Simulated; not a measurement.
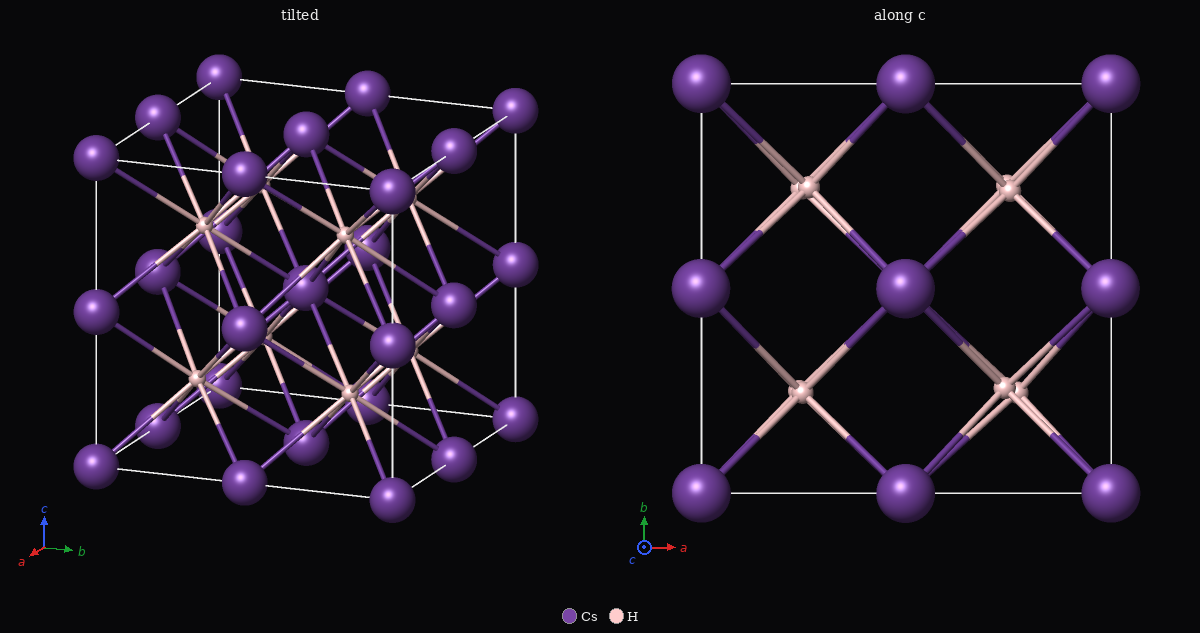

The image is a ball-and-stick drawing of a crystal, viewed slightly off an axis and along the c axis. Thin lines show the unit cell, with boundary atoms drawn in all their periodic places.

- Composition: CsH.
- The atoms as placed leave only P1.
- It is a distorted form of a primitive cubic structure, space group Pm-3m (No. 221) within 0.25 Å: caesium chloride (CsCl, B2) type.
- One cell contains 8 Cs, 8 H, 16 atoms in all.
- Each Cs has eight H in a distorted cubic arrangement. Each H has eight Cs in a distorted cubic arrangement.
- The bonds build a three-dimensional framework.

The cell started as a structure listed in the Materials Project. The cell is a frame of a molecular-dynamics run on it. It went into a calculation with the program.
